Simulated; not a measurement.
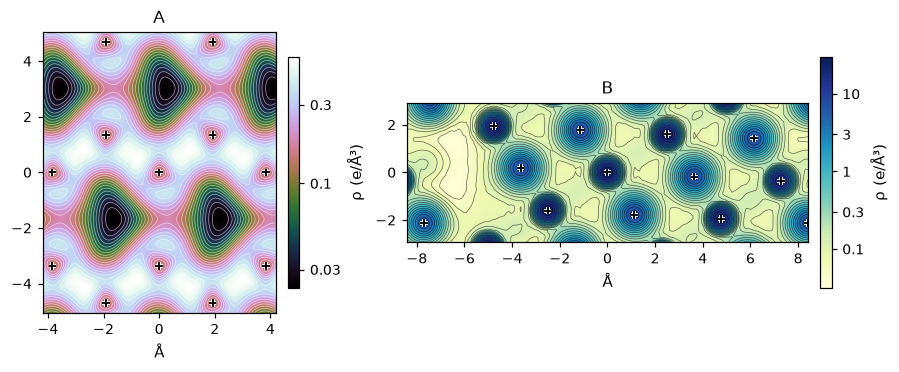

The valence pseudo-density of 2 systems, each on a plane through atoms (crosses mark nuclei in the plane).

These are results of DFT PBEsol, scalar-relativistic, plane waves, PAW, not measurements.

System 1: MgO, the (11̄0) plane of the conventional cell. Space group P1; a point of a scan over the structure, not its minimum; not relaxed (largest force 1.9 eV/Å); PAW files of the earlier set (soft_1).

```yaml
crystal:
  lattice:
    - [2.10760, 0.00000, -2.10760]
    - [0.00000, 2.10760, -2.10760]
    - [9.92869, 9.29641, 8.66413]
  atoms:
    - { symbol: Mg, position: [0.89798, 0.00000, 0.34007] }
    - { symbol: Mg, position: [0.60999, 0.66667, 0.18893] }
    - { symbol: Mg, position: [0.18597, 0.33333, 0.49121] }
    - { symbol: Mg, position: [0.76195, 0.00000, 0.79349] }
    - { symbol: Mg, position: [0.47396, 0.66667, 0.64235] }
    - { symbol: Mg, position: [0.32200, 0.33333, 0.03779] }
    - { symbol: O, position: [0.25398, 0.33333, 0.26450] }
    - { symbol: O, position: [0.96599, 0.00000, 0.11336] }
    - { symbol: O, position: [0.54198, 0.66667, 0.41564] }
    - { symbol: O, position: [0.11796, 0.33333, 0.71792] }
    - { symbol: O, position: [0.82997, 0.00000, 0.56678] }
    - { symbol: O, position: [0.40595, 0.66667, 0.86906] }
```

System 2: Si, the (010) plane of the calculation cell. Space group I-42m; a point of a scan over the structure, not its minimum; a cell that goes back to a database of computed crystals (as listed there, or changed since), not necessarily the ambient phase; not relaxed (largest force 0.9 eV/Å); computed pressure about −3 GPa in this cell; PAW files of the earlier set (soft_1).

**Which map belongs to which system?**

Panel A is system 2, Si: the plane holds Si. Si–Si (2.34 Å): the density is about 0.56 e/Å³ at the midpoint. Panel B is system 1, MgO: the plane holds Mg and O. Mg–O (2.11 Å): the density is about 0.33 e/Å³ at the midpoint.

Of two timed runs behind this (PBEsol single point; inputs of 8 to 12 atoms), the shorter took 47 s of wall time and the longer 2 min, on 2 threads of Arm Neoverse N1. Launch command: `dft run input.yaml --threads 2 --pin off --max-ram 4096MiB --backend cpu --events-out ev --progress --plain --runs-dir out`. The hosts were shared, and the program was a development build.
